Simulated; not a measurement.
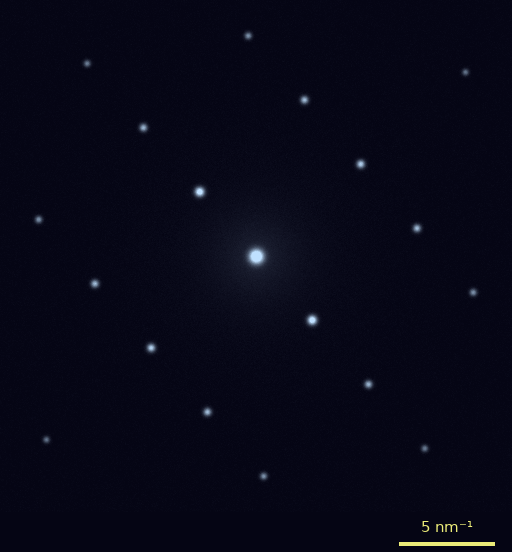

Simulated selected-area electron diffraction pattern (200 kV, kinematic approximation, thin crystal, B = 0.5 Å² for all atoms).

What net do the spots form, and what spacings does it show?

Answer. The spots form a rectangular net whose two shortest vectors correspond to d = 2.22 Å and 1.36 Å, 90.0° apart.

What is the point symmetry of the pattern, intensities included?

Answer. 2mm. A zero-layer kinematic pattern is always centrosymmetric (Friedel's law).

What was simulated?

Answer. This cannot be fixed from one zone alone; the pattern is [211] of Ir, space group Fm-3m (No. 225), a = 3.85 Å. The net vectors are -1 1 1 and 0 -2 2. Structure: the geometry relaxed (final pressure about -5.4 GPa) with DFT, PAW plane waves, pbesol.

The run behind this (2 atoms in its input) took 4.1 s (wall time) on 2 threads of Arm Neoverse V2. The host was shared with other jobs. The program was a development build.
